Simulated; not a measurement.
Consider Ni.

Input file:

```
crystal:
  lattice:
    - [0.0, 1.7122918345, 1.7122918345]
    - [1.7122918345, 0.0, 1.7122918345]
    - [1.7122918345, 1.7122918345, 0.0]
  atoms:
    - { symbol: Ni, position: [0.0, 0.0, 0.0], spin: 0.78 }
basis:
  ecutwfc: 420
kpoints:
  mp_grid: { grid: [20, 20, 20] }
hamiltonian:
  xc: lda
scf:
  occupations: { method: gaussian, width: 0.1 }
output:
  forces: true
  stress: true
  eigenvalues: true
  populations: true
  write_density: true
  write_potential: true
  elf: true
  volumetric_format: npy
magnetization:
  spin_polarized: true
relax:
  adjacent_minimum: "off"
  f_tol: 0.005
  max_steps: 80
  cell: { stress_tol: 0.05 }
```

Command:

```sh
dft run input.yaml --threads 8 --pin off --max-ram 28672MiB --backend cpu --events-out ev --progress --plain --runs-dir out
```

Below, planes, directions and counts refer to the conventional cell (a = 3.42 Å, b = 3.42 Å, c = 3.42 Å, α = 90.00°, β = 90.00°, γ = 90.00°).

Space group Fm-3m; a cell that goes back to a database of computed crystals (as listed there, or changed since), not necessarily the ambient phase; spin-polarised.

These are results of DFT LDA, scalar-relativistic, plane waves, PAW, not measurements.

> Predict the valence pseudo-density, electron localisation function and spin density between the atoms.

Ni–Ni (2.42 Å): ρ is about 0.37 e/Å³ halfway; the ELF is about 0.25 at the midpoint; no shared electron pair shows on this line.
The largest spin moments sit on Ni: +0.6 μB (×4) in one cell of 4 atoms: parallel main moments, as they must be, since the calculation's own cell holds one magnetic site. The cell of the calculation (1 atoms) carries 0.6 μB of net spin moment.

> Metal or insulator at this level of theory?

It is metallic or semimetallic at this level of theory: no gap opens.

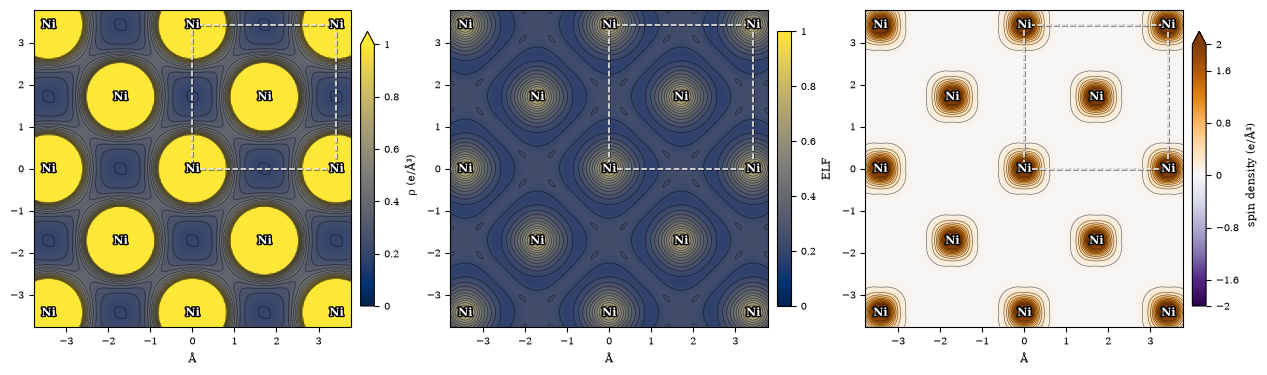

Computed valence pseudo-density, electron localisation function and spin density on the (001) plane of the conventional cell, in this order. 

Core electrons are frozen (PAW), and the valence fields are smoothed inside the atomic spheres.
